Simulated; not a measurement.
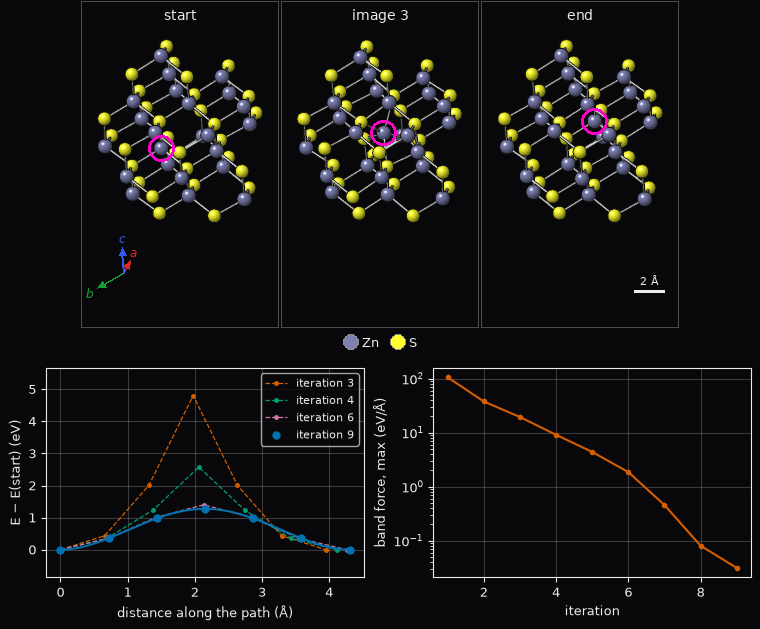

A nudged-elastic-band calculation for a defect cell of composition Zn₁₅S₁₆ (cell charge −2) (31 atoms in the cell). Images are numbered from 0 (start) to 6 (end). The plot follows the band through its iterations. Style: ball-and-stick. Shown: the atoms within 6.0 Å of the middle of the path, from a free direction. The moving atom is ringed, with any periodic copies. Bonds to atoms that aren't drawn are left out.

Level of theory: DFT PBEsol, scalar-relativistic, plane waves, PAW. Run with plane-wave cutoff 420 eV; k-point mesh 2 × 2 × 2; Gaussian smearing 0.02 eV; 5 movable images; climbing image.

Q: Judge this run.

A: The run is converged, with reservations. The band converged in 9 iterations. The largest component of the band force went from 110 to 0.031 eV/Å. The climbing image converged on the top of the path. Its curvatures weren't checked. The first iteration put the highest image at 27.98 eV. The barrier is about 1.27 eV in both directions, with image 3 at the top; the ends have the same energy.

Limits of the set-up: the cell is charged, on a uniform background, and energies carry no finite-size correction.

The run took 11 min on 8 threads of Intel(R) Xeon(R) Processor @ 2.10GHz (Emerald Rapids) (shared host), peak memory 5.5 GiB.
